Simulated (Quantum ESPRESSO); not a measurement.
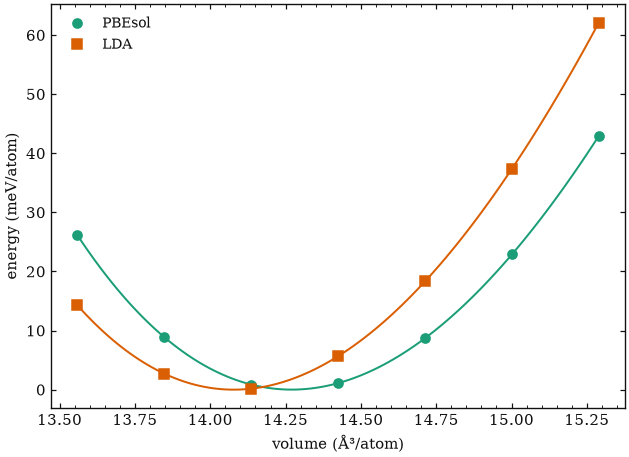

Caption: Energy against volume, with one curve for each functional, for P₂Ru (space group Pnnm).

Settings that differ: PBEsol: potentials GBRV-1.5-PBEsol; LDA: potentials GBRV-1.5-LDA.

The fitted equilibrium volumes, smallest first, are LDA 14.078, PBEsol 14.270 Å³/atom. The fitted bulk moduli, smallest first, are PBEsol 214.8, LDA 222.8 GPa.

How it was computed, with Quantum ESPRESSO 7.5: plane-wave DFT, no spin polarisation; energies at scaled volumes of the given cell, shape and fractions fixed, counted from the fit's minimum, third-order Birch-Murnaghan fit. All runs: no spin polarisation.

- k mesh: 5×5×9
- occupations: Fermi–Dirac
- smearing width: 0.05 eV
- wave cutoff: 612.3 eV
- density cutoff: 4898 eV

Caveats: the atomic fractions, and in a volume scan the shape, are frozen while scaling, which makes layered, chain and framework solids too stiff.

Time and hardware: 16 timed runs behind this (inputs of 6 atoms) took 56 s to 7 min of wall time each (median 60 s), on 2 MPI ranks of Arm Neoverse V2. The hosts were shared, so the times are rough.
